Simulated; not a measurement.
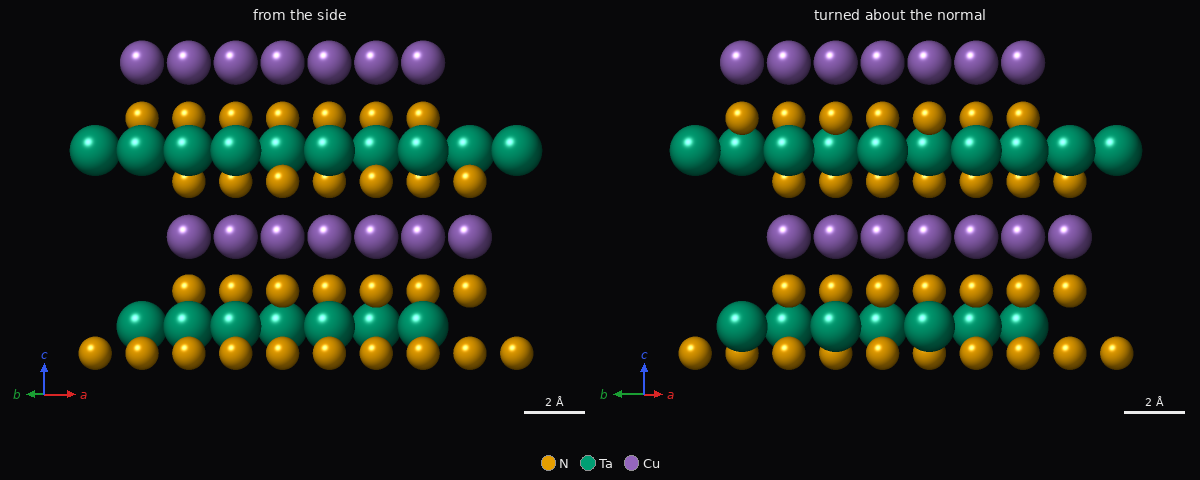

A spheres-only picture of a periodic slab, seen from the side and turned about the normal. The surface normal points up in side views; the vacuum is left out. 3×3 cells are drawn in the plane, with atoms at the edges repeated.

The cell holds 2 Ta, 2 Cu, 4 N. The slab was cut from bulk TaCuN2 (R-3m).

How is each face terminated?

The top face ends in Cu, the bottom face in N. The faces differ, so the slab can carry a dipole.

How far apart are the outermost atoms along the normal?

About 10 Å from the lowest to the highest atom.

Go down through the slab and list the planes.

Eight planes: Cu / N / Ta / N / Cu / N / Ta / N.

What is the orientation of the surface?

(0 0 1).

Electronic-structure method: DFT PBE, scalar-relativistic, plane waves, PAW. Parameters: wavefunction cutoff 420 eV, a 12×12×1 grid in reciprocal space, Gaussian smearing of 0.05 eV, no spin polarisation.

State the work functions.

4.50 eV at the top and 7.05 eV at the bottom.

Its origin is a structure based on an entry of the Crystallography Open Database, from which, or from its relaxed cell, a slab was cut. The atoms were relaxed in a fixed cell with DFT PBE, scalar-relativistic, plane waves, PAW.

The PBE relaxation behind this (8 atoms in its input) took 3.9 min of wall time on one thread (processor not recorded). The program was a development build.
